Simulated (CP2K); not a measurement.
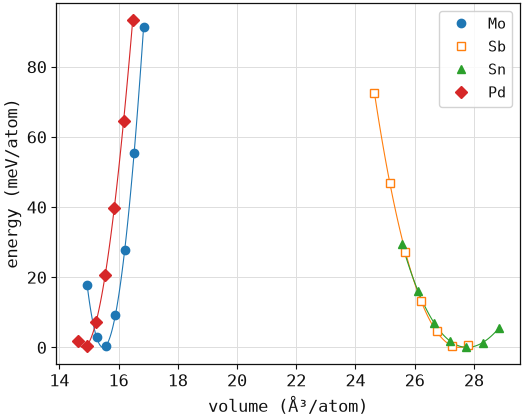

Energy against volume, with one curve for each element, for Mo, Pd, Sb and Sn (all in space group Im-3m (No. 229)).

Settings that differ: Mo: density cutoff 6120 eV, k mesh 12×12×12, smearing width 0.05 eV; Sb: density cutoff 6120 eV, k mesh 10×10×10, smearing width 0.1 eV; Sn: density cutoff 6120 eV, k mesh 10×10×10, smearing width 0.05 eV; Pd: density cutoff 6800 eV, k mesh 12×12×12, smearing width 0.0259 eV.

The fitted equilibrium volumes, smallest first, are Pd 14.813, Mo 15.481, Sb 27.509, Sn 27.772 Å³/atom. The fitted bulk moduli, smallest first, are Sn 45.9, Sb 64.1, Pd 201.0, Mo 282.9 GPa.

Calculation (CP2K 2026.2): DFT in Gaussian orbitals with a plane-wave density, no spin polarisation; energies at scaled volumes of the given cell, shape and fractions fixed, counted from the fit's minimum, third-order Birch-Murnaghan fit. Level: PBEsol.

| setting | value |
| --- | --- |
| occupations | Fermi–Dirac |
| potentials | GTH PBE with UZH TZVP basis |

Cost: 4 timed runs behind this (PBEsol equation of state) took 50 s to 11 min of wall time each, on one thread of various AMD EPYC and Intel Xeon processors. The hosts were shared with other jobs.
